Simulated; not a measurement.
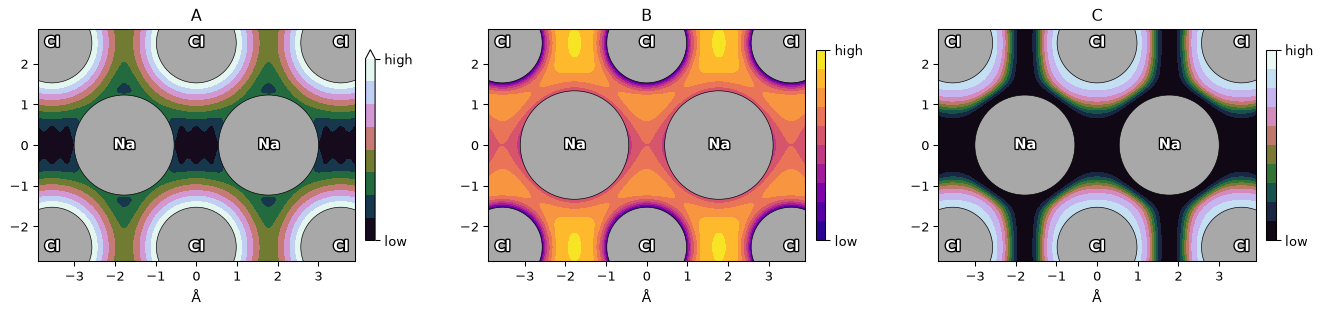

NaCl: 3 fields on the (101) plane of the conventional cell, with unlabelled colour scales. Grey discs cover the atomic cores.

Space group Pm-3m; a cell that goes back to a database of computed crystals (as listed there, or changed since), not necessarily the ambient phase.

Method: Kohn-Sham DFT of a periodic cell, PBE0, built-in PAW.

```cif
data_structure
_symmetry_space_group_name_H-M 'P 1'
_symmetry_Int_Tables_number 1
_cell_length_a 3.5483
_cell_length_b 3.5483
_cell_length_c 3.5483
_cell_angle_alpha 90.000
_cell_angle_beta 90.000
_cell_angle_gamma 90.000
_cell_volume 44.67
loop_
_atom_site_label
_atom_site_type_symbol
_atom_site_fract_x
_atom_site_fract_y
_atom_site_fract_z
_atom_site_occupancy
Cl1 Cl 0.50000 0.50000 0.50000 1
Na1 Na 0.00000 0.00000 0.00000 1
```

Question: Match the panels to the quantities (electron localisation function, electrostatic potential energy of an electron and valence pseudo-density).

Answer: Panel A: valence pseudo-density. Panel B: electrostatic potential energy of an electron (low next to the atoms, rising into the space between them). Panel C: electron localisation function. From the grid: Na–Cl (3.07 Å): ρ at the midpoint is about 0.09 e/Å³, with its minimum of 0.05 e/Å³ about 1.2 Å from Na; the ELF peaks at about 0.85 in the valence shell of Cl, 0.8 Å from its nucleus, and is about 0.35 at the midpoint; a largely ionic contact.

The PBE0 single point behind this (2 atoms in its input) took 4 s of wall time on one NVIDIA H100 GPU, with 2 threads of AMD EPYC 7R13 (Zen 3). The host was shared, so the time is rough. The program was a development build.
